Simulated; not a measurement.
LiF (space group Fm-3m, No. 225): a calculation's input that goes back to an entry of the Crystallography Open Database (an earlier step may have relaxed or displaced it).

```yaml
crystal:
  lattice:
    - [4.02800, 0.00000, 0.00000]
    - [0.00000, 4.02800, 0.00000]
    - [0.00000, 0.00000, 4.02800]
  atoms:
    - { symbol: Li, position: [0.00000, 0.00000, 0.00000] }
    - { symbol: F, position: [0.50000, 0.00000, 0.00000] }
    - { symbol: Li, position: [0.00000, 0.50000, 0.50000] }
    - { symbol: F, position: [0.50000, 0.50000, 0.50000] }
    - { symbol: Li, position: [0.50000, 0.00000, 0.50000] }
    - { symbol: F, position: [0.00000, 0.00000, 0.50000] }
    - { symbol: Li, position: [0.50000, 0.50000, 0.00000] }
    - { symbol: F, position: [0.00000, 0.50000, 0.00000] }
```

Bonds are taken as F–Li below 2.3 Å. The graph is simplified in the usual way: terminal and isolated atoms are pruned, two-connected atoms become edges.

What net does this leave?

The result is a uninodal 6-connected, three-periodic net: Li and F are 6-connected nodes. It is the pcu net, known from NaCl, ReO3 and the B-X framework of perovskite. It is a single net, without interpenetration.

```
    node  links  point symbol  coordination sequence
Li and F      6      4^12.6^3     6 18 38 66 102 146
```

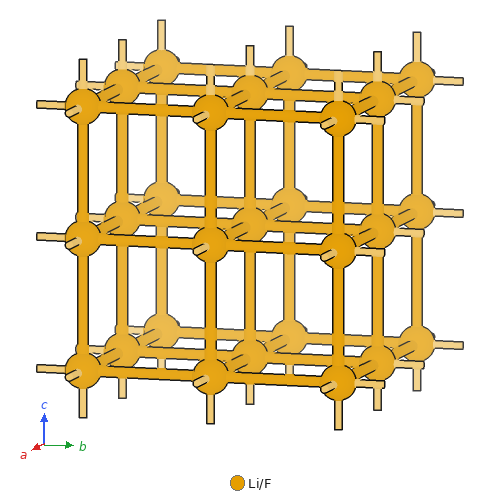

Nodes are coloured by topological kind. Edges to nodes outside the piece are drawn as stubs.

The run behind this (2 atoms in its input) took 3.6 s of wall time on one thread (processor not recorded). Command: `dft run input.yaml --threads 1 --pin off --max-ram 2048MiB --backend cpu --events-out ev --progress --plain --runs-dir out`. The program was a development build.
